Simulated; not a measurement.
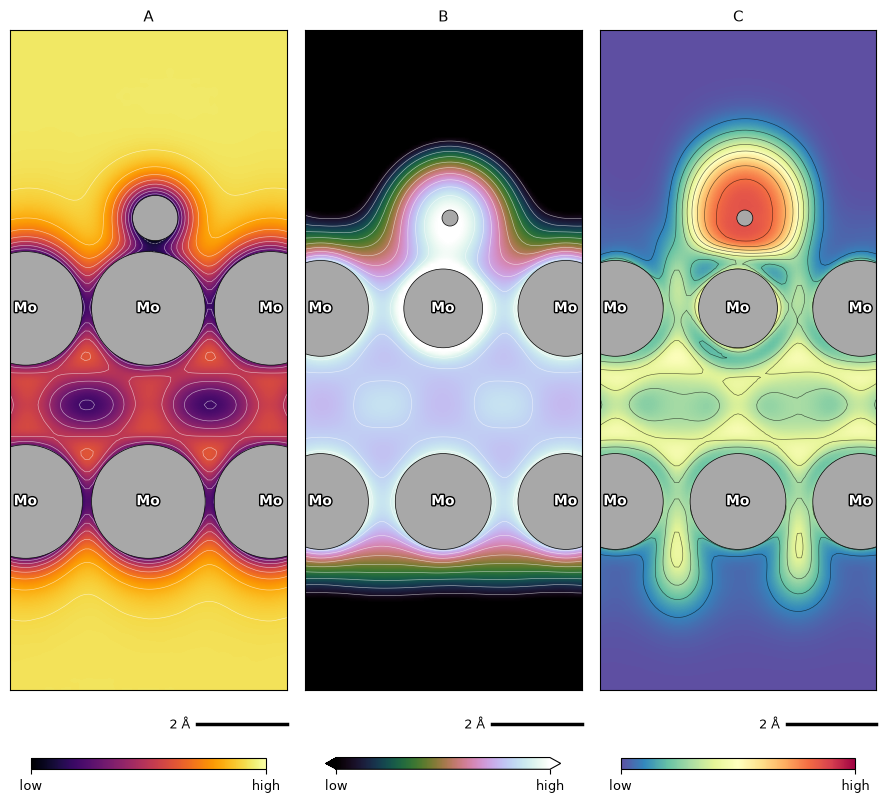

Mo₁₂S (slab): 3 fields on the (010) plane of the calculation cell, a cut from vacuum to vacuum, with unlabelled colour scales. Grey discs cover the atomic cores.

Relaxed with some atoms or directions held in place (force components of up to 1.5 eV/Å remain); computed without spin polarisation; PAW files of the earlier set (soft_1).

Theory: DFT PBE, scalar-relativistic, plane waves, PAW.

### Which field does each panel show? The fields are: electron localisation function, electrostatic potential energy of an electron and valence pseudo-density.

Panel A: electrostatic potential energy of an electron (low next to the atoms, rising into the space between them). Panel B: valence pseudo-density. Panel C: electron localisation function. From the grid: Mo–Mo (2.74 Å): ρ is about 0.38 e/Å³ halfway; the ELF is about 0.30 at the midpoint.

Cost: a run of the PBE relaxation behind this (13 atoms in its input) took 2.1 min of wall time on 4 threads of Arm Neoverse N1, with a peak memory of 1.7 GiB. The host was shared, and the program was a development build.
